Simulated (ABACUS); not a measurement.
# Geometry relaxation, with input and output: CuI (part 2 of 2)

CuI (F-43m, 2 atoms in the cell); Kohn-Sham DFT of a periodic cell, TPSS, SG15 ONCV 1.2 PBE, no spin polarisation (ABACUS 3.10.1); cutoff 1442.2 eV, 5×5×5 k-mesh, fermi-dirac of 0.05 eV. The structure derives from an entry of the Crystallography Open Database.

Geometry of the input (Å; fractional positions):
```
0.0000  3.0315  3.0315
3.0315  0.0000  3.0315
3.0315  3.0315  0.0000
I  0.0000  0.0000  0.0000
Cu 0.7500  0.7500  0.7500
```

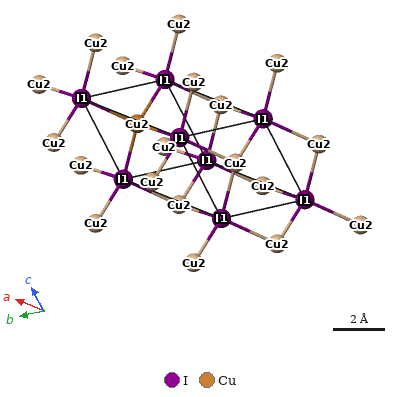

*The geometry at step 1 of the log (ball-and-stick view of the cell of the calculation, seen at an oblique angle; neighbours outside the cell are drawn fainter; atoms are numbered from 1 in the order of the input).*

Log, continued
```
 Density error is 2.40366710716e-05
                          Error Threshold = 2.37415841836e-06
----------------------------------------------------------
     Energy           Rydberg                 eV
----------------------------------------------------------
 E_KohnSham     -563.5191738616      -7667.0716967701
 E_Harris       -563.4414534405      -7666.0142561928
 E_Fermi        0.7149560642         9.7274762932
----------------------------------------------------------

 PW ALGORITHM --------------- ION=   1  ELEC=   6--------------------------------

 Density error is 5.88874054595e-07
                          Error Threshold = 6.67685307543e-08
----------------------------------------------------------
     Energy           Rydberg                 eV
----------------------------------------------------------
 E_KohnSham     -563.5191980348      -7667.0720256631
 E_Harris       -563.5177354437      -7667.0521260903
 E_Fermi        0.7164993578         9.7484738791
----------------------------------------------------------

 PW ALGORITHM --------------- ION=   1  ELEC=   7--------------------------------

 Density error is 2.27901037081e-07
                          Error Threshold = 1.63576126276e-09
----------------------------------------------------------
     Energy           Rydberg                 eV
----------------------------------------------------------
 E_KohnSham     -563.5191991687      -7667.0720410905
 E_Harris       -563.5253861835      -7667.1562197459
 E_Fermi        0.7167507517         9.7518942683
----------------------------------------------------------

 PW ALGORITHM --------------- ION=   1  ELEC=   8--------------------------------

 Density error is 5.63355680473e-08
                          Error Threshold = 6.33058436335e-10
----------------------------------------------------------
     Energy           Rydberg                 eV
----------------------------------------------------------
 E_KohnSham     -563.5191992377      -7667.0720420296
 E_Harris       -563.5239158339      -7667.1362146131
 E_Fermi        0.7168187115         9.7528189088
----------------------------------------------------------

 PW ALGORITHM --------------- ION=   1  ELEC=   9--------------------------------

 Density error is 1.21766715865e-08
                          Error Threshold = 1.5648768902e-10
----------------------------------------------------------
     Energy           Rydberg                 eV
----------------------------------------------------------
 E_KohnSham     -563.5191992976      -7667.0720428447
 E_Harris       -563.5166858588      -7667.0378457563
 E_Fermi        0.7168180918         9.7528104774
----------------------------------------------------------

 PW ALGORITHM --------------- ION=   1  ELEC=  10--------------------------------

 Density error is 2.43509114177e-10
                          Error Threshold = 3.38240877403e-11
----------------------------------------------------------
     Energy           Rydberg                 eV
----------------------------------------------------------
 E_KohnSham     -563.5191993008      -7667.0720428884
 E_KS(sigma->0) -563.5191992986      -7667.0720428584
 E_Harris       -563.5193050480      -7667.0734816530
 E_band         -61.3977999034       -835.3599233495
 E_one_elec     -417.9764038824      -5686.8607223498
 E_Hartree      214.0326331605       2912.0633689268
 E_xc           -54.2523983718       -738.1417480229
 E_Ewald        -305.3230302027      -4154.1329413825
 E_entropy(-TS) -0.0000000044        -0.0000000600
 E_descf        0.0000000000         0.0000000000
 E_exx          0.0000000000         0.0000000000
 E_Fermi        0.7168410163         9.7531223812
----------------------------------------------------------

 charge density convergence is achieved
 final etot is -7667.0720429 eV
 EFERMI = 9.7531223812 eV

 STATE ENERGY(eV) AND OCCUPATIONS    NSPIN == 1
[... levels at 3 further k points ...]

------------------------------------------------------------------------------------------
 TOTAL-FORCE (eV/Angstrom)
------------------------------------------------------------------------------------------
                        I1         0.0000000000         0.0000000000         0.0000000000
                       Cu1         0.0000000000         0.0000000000         0.0000000000
------------------------------------------------------------------------------------------

----------------------------------------------------------------
 TOTAL-STRESS (KBAR)
----------------------------------------------------------------
         2.2291924285        -0.0000000000         0.0000000000
        -0.0000000000         2.2291924285         0.0000000000
        -0.0000000000         0.0000000000         2.2291924285
----------------------------------------------------------------
 TOTAL-PRESSURE: 2.229192 KBAR

 Largest gradient in force is 0.000000 eV/A.
 Threshold is 0.005000 eV/A.

 Largest gradient in stress is 2.229192 kbar.
 Threshold is 0.500000 kbar.

 Relaxation is not converged yet!
CARTESIAN COORDINATES ( UNIT =       1.889726124600 Bohr ).
    atom                   x                   y                   z     mag                  vx                  vy                  vz
tauc_I1            0.0000000000        0.0000000000        0.0000000000  0.0000        0.0000000000        0.0000000000        0.0000000000
tauc_Cu1            4.5560630946        4.5560630946        4.5560630946  0.0000        0.0000000000        0.0000000000        0.0000000000

                          Volume (Bohr^3) = 378.200422
                             Volume (A^3) = 56.043453

 Lattice vectors: (Cartesian coordinate: in unit of a_0)
            +0.000000           +3.037375           +3.037375
            +3.037375           +0.000000           +3.037375
            +3.037375           +3.037375           +0.000000
 Reciprocal vectors: (Cartesian coordinate: in unit of 2 pi/a_0)
            -0.164616           +0.164616           +0.164616
            +0.164616           -0.164616           +0.164616
            +0.164616           +0.164616           -0.164616

 -------------------------------------------
 STEP OF RELAXATION : 2
 -------------------------------------------

[... set-up of the moved cell ...]

 PW ALGORITHM --------------- ION=   2  ELEC=   1--------------------------------
 Notice: Threshold on eigenvalues was too large.
 hsover_error=0.360000 > DRHO=0.000010
 Origin diag ethr = 0.010000
 New diag ethr = 0.000000

 Density error is 0.000015259501
                          Error Threshold = 0.000000027931
----------------------------------------------------------
     Energy           Rydberg                 eV
----------------------------------------------------------
 E_KohnSham     -563.5191951119      -7667.0719858951
 E_Harris       -563.4582885471      -7666.2433095689
 E_Fermi        0.7096895511         9.6558217065
----------------------------------------------------------

[... 3 further cycles ...]
 PW ALGORITHM --------------- ION=   2  ELEC=   5--------------------------------

 Density error is 0.000000002448
                          Error Threshold = 0.000000000032
----------------------------------------------------------
     Energy           Rydberg                 eV
----------------------------------------------------------
 E_KohnSham     -563.5192162092      -7667.0722729395
 E_KS(sigma->0) -563.5192162068      -7667.0722729058
 E_Harris       -563.5197363325      -7667.0793495794
 E_band         -61.5793196576       -837.8296263068
 E_one_elec     -418.9774761428      -5700.4810092005
 E_Hartree      214.4399646516       2917.6053981809
 E_xc           -54.2492810723       -738.0993349864
 E_Ewald        -304.7324236409      -4146.0973268660
 E_entropy(-TS) -0.0000000050        -0.0000000675
 E_descf        0.0000000000         0.0000000000
 E_exx          0.0000000000         0.0000000000
 E_Fermi        0.7098480779         9.6579785738
----------------------------------------------------------

 charge density convergence is achieved
 final etot is -7667.07227293954 eV
 EFERMI = 9.65797857385 eV

 STATE ENERGY(eV) AND OCCUPATIONS    NSPIN == 1
 1/3 kpoint (Cartesian) = 0.00000 0.00000 0.00000 (6879 pws)
       1    -102.973477       0.016000
       2     -60.265027       0.016000
       3     -60.265027       0.016000
       4     -60.265027       0.016000
       5     -36.484217       0.016000
       6     -36.484217       0.016000
       7     -36.484217       0.016000
       8     -36.474207       0.016000
       9     -36.474207       0.016000
      10      -5.163172       0.016000
      11       5.343299       0.016000
      12       5.343299       0.016000
      13       5.343299       0.016000
      14       7.170649       0.016000
      15       7.170649       0.016000
      16       8.964313       0.016000
      17       8.964313       0.016000
      18       8.964313       0.016000
      19      10.294908       0.000000
      20      14.094855       0.000000
      21      14.094855       0.000000
      22      14.094855       0.000000

 2/3 kpoint (Cartesian) = 0.03292 0.03292 0.03292 (6934 pws)
       1    -102.973482       0.128000
       2     -60.265064       0.128000
       3     -60.265040       0.128000
       4     -60.265040       0.128000
       5     -36.484198       0.128000
       6     -36.484102       0.128000
       7     -36.484102       0.128000
       8     -36.474176       0.128000
       9     -36.474176       0.128000
      10      -4.989618       0.128000
      11       4.648599       0.128000
      12       5.353979       0.128000
      13       5.353979       0.128000
      14       7.162024       0.128000
      15       7.162024       0.128000
      16       7.970974       0.128000
      17       8.711280       0.128000
      18       8.711280       0.128000
      19      11.343736       0.000000
      20      14.223699       0.000000
      21      14.538315       0.000000
      22      14.538315       0.000000

 3/3 kpoint (Cartesian) = 0.06585 0.06585 0.06585 (6925 pws)
       1    -102.973481       0.128000
       2     -60.265084       0.128000
       3     -60.265046       0.128000
       4     -60.265046       0.128000
       5     -36.484167       0.128000
       6     -36.483919       0.128000
       7     -36.483919       0.128000
       8     -36.474123       0.128000
       9     -36.474123       0.128000
      10      -4.675172       0.128000
      11       3.574993       0.128000
      12       5.361815       0.128000
      13       5.361815       0.128000
      14       7.190672       0.128000
      15       7.190672       0.128000
      16       7.332201       0.128000
      17       8.339399       0.128000
      18       8.339399       0.128000
      19      11.365369       0.000000
      20      14.637436       0.000000
      21      14.637436       0.000000
      22      16.210138       0.000000

------------------------------------------------------------------------------------------
 TOTAL-FORCE (eV/Angstrom)
------------------------------------------------------------------------------------------
                        I1         0.0000000000         0.0000000000         0.0000000000
                       Cu1         0.0000000000         0.0000000000         0.0000000000
------------------------------------------------------------------------------------------

----------------------------------------------------------------
 TOTAL-STRESS (KBAR)
----------------------------------------------------------------
        -0.0415734099         0.0000000000        -0.0000000000
         0.0000000000        -0.0415734099        -0.0000000000
         0.0000000000        -0.0000000000        -0.0415734099
----------------------------------------------------------------
 TOTAL-PRESSURE: -0.041573 KBAR

 Largest gradient in force is 0.000000 eV/A.
 Threshold is 0.005000 eV/A.

 Largest gradient in stress is 0.041573 kbar.
 Threshold is 0.500000 kbar.

 Relaxation is converged!

 --------------------------------------------
 !FINAL_ETOT_IS -7667.0722729395392889 eV
 --------------------------------------------
```

Standard output
```
ABACUS v3.10.1

               Atomic-orbital Based Ab-initio Computation at UStc

 dft_functional readin is: MGGA_X_TPSS+MGGA_C_TPSS
 dft_functional in pseudopot file is: PBE
 Please make sure this is what you need
 dft_functional readin is: MGGA_X_TPSS+MGGA_C_TPSS
 dft_functional in pseudopot file is: PBE
 Please make sure this is what you need

%%%%%%%%%%%%%%%%%%%%%%%%%%%%%%%%%%%%%%%%%%%%%%%%%%%%%%%%%%%%%%%%%%%%%%%%%%%%%%%%%%%%%%%%%%%%%%%%%%%%%%%%%
 Warning: the number of valence electrons in pseudopotential > 7 for I: [Kr] 4d10 5s2 5p5
 Warning: the number of valence electrons in pseudopotential > 11 for Cu: [Ar] 3d10 4s1
 Pseudopotentials with additional electrons can yield (more) accurate outcomes, but may be less efficient.
 If you're confident that your chosen pseudopotential is appropriate, you can safely ignore this warning.
%%%%%%%%%%%%%%%%%%%%%%%%%%%%%%%%%%%%%%%%%%%%%%%%%%%%%%%%%%%%%%%%%%%%%%%%%%%%%%%%%%%%%%%%%%%%%%%%%%%%%%%%%

 UNIFORM GRID DIM        : 54 * 54 * 54
 UNIFORM GRID DIM(BIG)   : 54 * 54 * 54
func,idMGGA_X_TPSS 202
func,idMGGA_C_TPSS 231
 ---------------------------------------------------------
 Cell relaxation calculations
 ---------------------------------------------------------
 SPIN    KPOINTS         PROCESSORS  THREADS
 1       10              4           4
 ---------------------------------------------------------
 Use plane wave basis
 ---------------------------------------------------------
 ELEMENT NATOM       XC
 I       1
 Cu      1
 ---------------------------------------------------------
 Initial plane wave basis and FFT box
 ---------------------------------------------------------
 -------------------------------------------
 STEP OF RELAXATION : 1
 -------------------------------------------
 START CHARGE      : atomic
 ITER       ETOT/eV          EDIFF/eV         DRHO         DKIN
 DA1     -7.66578950e+03   0.00000000e+00   1.6099e-01   8.0904e-01
 DA2     -7.66642367e+03  -6.34168817e-01   1.2955e-01   5.6811e-01
 DA3     -7.66702717e+03  -6.03494966e-01   1.2591e-02   2.1054e-01
 DA4     -7.66706757e+03  -4.04009381e-02   8.5470e-04   5.6890e-02
 DA5     -7.66707170e+03  -4.12712728e-03   2.4037e-05   1.2548e-02
 DA6     -7.66707203e+03  -3.28893058e-04   5.8887e-07   8.5091e-04
 DA7     -7.66707204e+03  -1.54274331e-05   2.2790e-07   3.1324e-04
 DA8     -7.66707204e+03  -9.39072483e-07   5.6336e-08   6.5516e-04
 DA9     -7.66707204e+03  -8.15037038e-07   1.2177e-08   5.3728e-05
 DA10    -7.66707204e+03  -4.37400931e-08   2.4351e-10   3.3137e-05
----------------------------------------------------------------
 TOTAL-STRESS (KBAR)
----------------------------------------------------------------
         2.2291924285        -0.0000000000         0.0000000000
        -0.0000000000         2.2291924285         0.0000000000
        -0.0000000000         0.0000000000         2.2291924285
----------------------------------------------------------------
 TOTAL-PRESSURE: 2.229192 KBAR

 ETOT DIFF (eV)       : 0.000000
 LARGEST GRAD (eV/A)  : 0.000000
 -------------------------------------------
 STEP OF RELAXATION : 2
 -------------------------------------------
 ITER       ETOT/eV          EDIFF/eV         DRHO         DKIN
 DA1     -7.66707199e+03   0.00000000e+00   1.5260e-05   1.1971e-02
 DA2     -7.66707212e+03  -1.34099023e-04   2.8835e-05   1.0978e-02
 DA3     -7.66707226e+03  -1.44226872e-04   8.1275e-08   2.4291e-03
 DA4     -7.66707227e+03  -8.15314686e-06   1.1547e-08   5.8593e-04
 DA5     -7.66707227e+03  -5.65374501e-07   2.4476e-09   6.0317e-04
----------------------------------------------------------------
 TOTAL-STRESS (KBAR)
----------------------------------------------------------------
        -0.0415734099         0.0000000000        -0.0000000000
         0.0000000000        -0.0415734099        -0.0000000000
         0.0000000000        -0.0000000000        -0.0415734099
----------------------------------------------------------------
 TOTAL-PRESSURE: -0.041573 KBAR

 ETOT DIFF (eV)       : -0.000230
 LARGEST GRAD (eV/A)  : 0.000000
```

Trajectory as extended XYZ (Å, eV, eV/Å), 2 frames, from step=0 to step=1
```
2
Lattice="0.0000 3.0315 3.0315 3.0315 0.0000 3.0315 3.0315 3.0315 0.0000" Properties=species:S:1:pos:R:3:forces:R:3 step=0 energy=-7667.07204 pressure_GPa=0.22
I     0.0000    0.0000    0.0000    0.0000   0.0000   0.0000
Cu    4.5473    4.5473    4.5473    0.0000   0.0000   0.0000
2
Lattice="0.0000 3.0374 3.0374 3.0374 0.0000 3.0374 3.0374 3.0374 0.0000" Properties=species:S:1:pos:R:3:forces:R:3 step=1 energy=-7667.07227 pressure_GPa=-0.00
I     0.0000    0.0000    0.0000    0.0000   0.0000   0.0000
Cu    4.5561    4.5561    4.5561    0.0000   0.0000   0.0000
```
